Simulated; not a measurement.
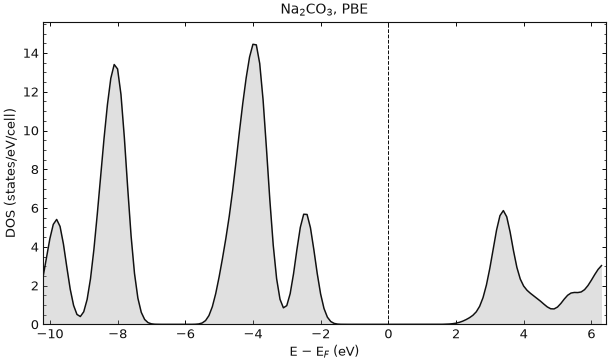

Density of states. Energies are counted from the Fermi level. The DOS curve is built from the levels of the k mesh with Gaussians 0.55 eV wide, which also blur the band edges; ripples of that width can come from the mesh.

System: Na2CO3, space group C2/m (No. 12), 12 atoms in the primitive cell, relaxed with r2SCAN; a = 5.13 Å, b = 5.13 Å, c = 5.95 Å, α = 101.20°, β = 101.20°, γ = 61.82°.

Method: PBE, built-in PAW set, no spin polarisation, no spin-orbit coupling, 6×6×4 k mesh, 420 eV cutoff, Fermi-Dirac smearing of 0.02 eV.

Q: Is there a gap at the Fermi level, and how wide?

A: There is a gap; over the k points computed it is 4.18 eV.

LDA, GGA and most meta-GGA functionals understate gaps. The cell is at 4 GPa in this functional. The cell comes from a database of computed structures, and whether it is the stable form of this composition wasn't checked.

Time and hardware: the PBE band structure behind this (12 atoms in its input) took 16 s of wall time on one NVIDIA H100 GPU, with 2 threads of AMD EPYC 7R13 (Zen 3). The host was shared with other jobs. The program was a development build.
